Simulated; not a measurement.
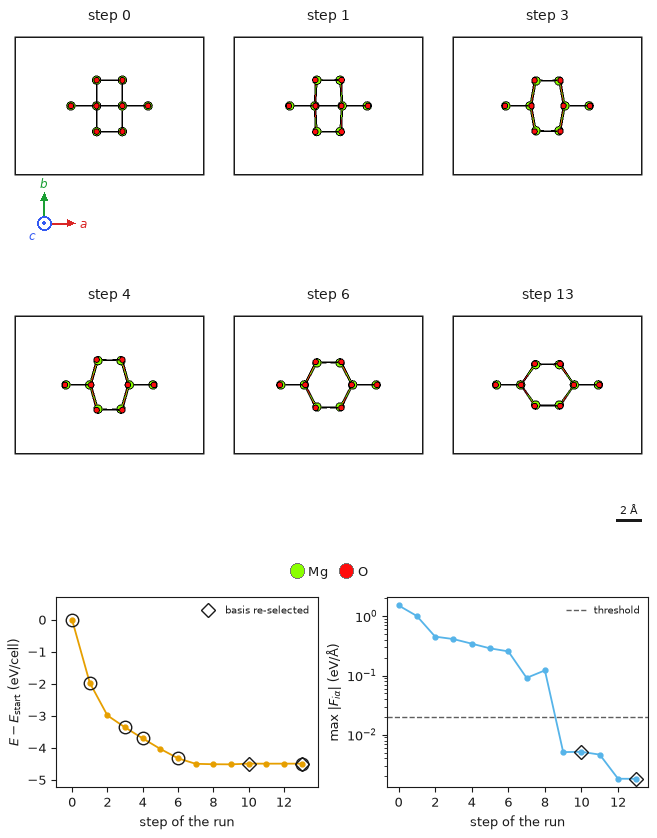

Frames of a relaxation of a wire of composition MgO, marked on the history of the run. The picture is a ball-and-stick view of the cell of the calculation, with the vacuum cut short, seen along the c axis.

Case: wire along [0 0 1], 16 atoms a period.

Method: DFT PBE, scalar-relativistic, plane waves, PAW.

Input file:
```yaml
crystal:
  lattice:
    - [15.4, 0.0, 0.0]
    - [0.0, 13.6, 0.0]
    - [0.0, 0.0, 4.2537045194]
  atoms:
    - { symbol: Mg, position: [0.2928390656, 0.5, 0.0] }
    - { symbol: Mg, position: [0.5690536448, 0.5, 0.0] }
    - { symbol: O, position: [0.4309463552, 0.5, 0.0] }
    - { symbol: O, position: [0.7071609344, 0.5, 0.0] }
    - { symbol: Mg, position: [0.5690536448, 0.3436138044, 0.5] }
    - { symbol: Mg, position: [0.5690536448, 0.6563861956, 0.5] }
    - { symbol: O, position: [0.4309463552, 0.3436138044, 0.5] }
    - { symbol: O, position: [0.4309463552, 0.6563861956, 0.5] }
    - { symbol: Mg, position: [0.4309463552, 0.5, 0.5] }
    - { symbol: Mg, position: [0.7071609344, 0.5, 0.5] }
    - { symbol: O, position: [0.2928390656, 0.5, 0.5] }
    - { symbol: O, position: [0.5690536448, 0.5, 0.5] }
    - { symbol: Mg, position: [0.4309463552, 0.3436138044, 0.0] }
    - { symbol: Mg, position: [0.4309463552, 0.6563861956, 0.0] }
    - { symbol: O, position: [0.5690536448, 0.3436138044, 0.0] }
    - { symbol: O, position: [0.5690536448, 0.6563861956, 0.0] }
basis:
  ecutwfc: 420
kpoints:
  mp_grid: { grid: [1, 1, 8] }
hamiltonian:
  xc: pbe
scf:
  occupations: { method: gaussian, width: 0.05 }
output:
  forces: true
  stress: true
  eigenvalues: true
  populations: true
  write_density: true
  write_potential: true
  elf: true
  volumetric_format: npy
relax:
  adjacent_minimum: "off"
  f_tol: 0.02
  max_steps: 45
  cell: { fix: [a, b, alpha, beta, gamma], stress_tol: 0.03 }
```

Launched with:
```bash
dft run input.yaml --threads 4 --pin off --max-ram 11264MiB --backend cpu --events-out ev --progress --plain --runs-dir out
```

Question: Describe the path.

Answer: The largest moves relative to the centre of the atoms, 1.16 Å, are those of Mg2 and Mg9. Largest moves by element: Mg 1.16 Å, O 1.12 Å. Along the periodic axis the drawn cell goes c 4.254 → 3.917 Å (−7.9 %). Some distances before and after: Mg2–O3 2.127 → 4.404 Å, Mg5–Mg13 3.008 → 2.766 Å, Mg1–Mg9 3.008 → 2.789 Å, Mg1–O11 2.127 → 1.960 Å. Near contacts open, among them: Mg2–O3 (2.13 → 4.40 Å), Mg9–O12 (2.13 → 4.40 Å). Among the angles between lasting bonds that change: Mg13–O3–Mg14 180.0° → 108.3°, O15–Mg2–O16 180.0° → 112.3°, O3–Mg14–O16 90.0° → 127.8°. The energy falls by 4.489 eV per cell of the calculation in 11 accepted moves (13 points after the start). Largest force component: 1.5 eV/Å at the start, 0.0018 eV/Å at the end. The SCF was repeated twice at an unchanged geometry on a basis and grid sized afresh for the cell, which shifted the energy by 22.4 meV per cell of the calculation at most. Energy changes below include the shifts from bases selected anew. From step 0 to 1: Mg atoms move most (0.10 Å), energy −1.963 eV per cell of the calculation. From step 1 to 3: Mg atoms move most (0.31 Å), energy −1.395 eV per cell of the calculation. From step 3 to 4: Mg and O atoms move most (0.20 Å), energy −0.344 eV per cell of the calculation. From step 4 to 6: O atoms move most (0.39 Å), energy −0.621 eV per cell of the calculation. From step 6 to 13: Mg and O atoms move most (0.27 Å), energy −0.167 eV per cell of the calculation.

| step | E − E(0), meV/atom | largest force component, eV/Å | note |
| --- | --- | --- | --- |
| 0 | 0.00 | 1.5255 |  |
| 1 | -122.66 | 1.0116 |  |
| 2 | -186.46 | 0.4535 |  |
| 3 | -209.83 | 0.4123 |  |
| 4 | -231.34 | 0.3450 |  |
| 5 | -251.84 | 0.2875 |  |
| 6 | -270.15 | 0.2558 |  |
| 7 | -280.89 | 0.0912 |  |
| 8 | -281.70 | 0.1220 |  |
| 9 | -281.95 | 0.0051 |  |
| 10 | -280.55 | 0.0052 | same geometry, new basis |
| 11 | -280.62 | 0.0046 |  |
| 12 | -280.60 | 0.0018 |  |
| 13 | -280.57 | 0.0018 | same geometry, new basis |

Timing: the PBE cell relaxation behind this (16 atoms in its input) took 45 s of wall time on 4 threads of AMD EPYC 9R45 (Zen 5), with a peak memory of 1.9 GiB. The host was shared, and the program was a development build.
